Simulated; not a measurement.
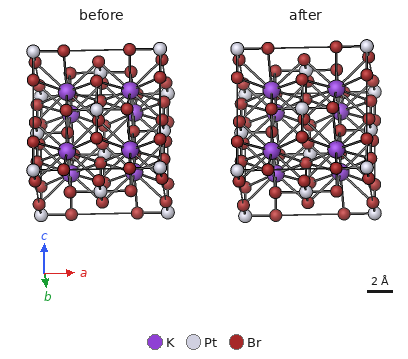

The structure of a crystal of K2PtBr6 (built on the database type) before (left) and after (right) a relaxation, at one scale.

Style: ball-and-stick. Shown: the conventional cell (4 times the calculation's cell), from a free direction. Lengths and directions refer to the drawn axes.

Case: structure reported for this formula (Fm-3m, No. 225).

Level of theory: DFT PBE, scalar-relativistic, plane waves, PAW.

Input file:
```yaml
crystal:
  lattice:
    - [0.0, 5.175, 5.175]
    - [5.175, 0.0, 5.175]
    - [5.175, 5.175, 0.0]
  atoms:
    - { symbol: K, position: [0.25, 0.25, 0.25] }
    - { symbol: K, position: [0.75, 0.75, 0.75] }
    - { symbol: Pt, position: [0.0, 0.0, 0.0] }
    - { symbol: Br, position: [0.76, 0.24, 0.24] }
    - { symbol: Br, position: [0.24, 0.76, 0.24] }
    - { symbol: Br, position: [0.24, 0.76, 0.76] }
    - { symbol: Br, position: [0.76, 0.24, 0.76] }
    - { symbol: Br, position: [0.24, 0.24, 0.76] }
    - { symbol: Br, position: [0.76, 0.76, 0.24] }
basis:
  ecutwfc: 420
kpoints:
  mp_grid: { grid: [6, 6, 6] }
hamiltonian:
  xc: pbe
scf:
  occupations: { method: gaussian, width: 0.02 }
output:
  forces: true
  stress: true
  eigenvalues: true
relax:
  adjacent_minimum: "off"
  f_tol: 0.01
  max_steps: 80
  cell: { stress_tol: 0.05 }
```

Launched with:
```bash
dft run input.yaml --threads 1 --pin off --max-ram 2560MiB --backend cpu --events-out ev --progress --plain --runs-dir out
```

### Summarise the run.

The largest moves relative to the cell, 0.037 Å, are those of Br4, Br5, Br6, Br7, Br8 and Br9. Br7 goes along +b. K and Pt stay in place. Cell: a = b = c 10.350 → 10.575 Å (+2.2 %). Volume +6.7 %. Some distances before and after: K1–Br4 3.661 → 3.742 Å, Pt3–Br4 2.484 → 2.501 Å. The space group stays Fm-3m (No. 225). After 3 accepted moves (4 points after the start) the energy has fallen by 51.3 meV per cell of the calculation. The largest force component goes from 0.12 to 0.0014 eV/Å. Pressure: 1.20 GPa at the start and −0.01 GPa at the end. At 1 point the geometry stayed and the basis and grid were re-selected for the new cell (energy shift of 1.2 meV per cell of the calculation at most each time).

Timing: the PBE cell relaxation behind this (9 atoms in its input) took 2.3 min on one thread of Arm Neoverse V1, with a peak memory of 0.57 GiB. The host was shared, and the program was a development build.
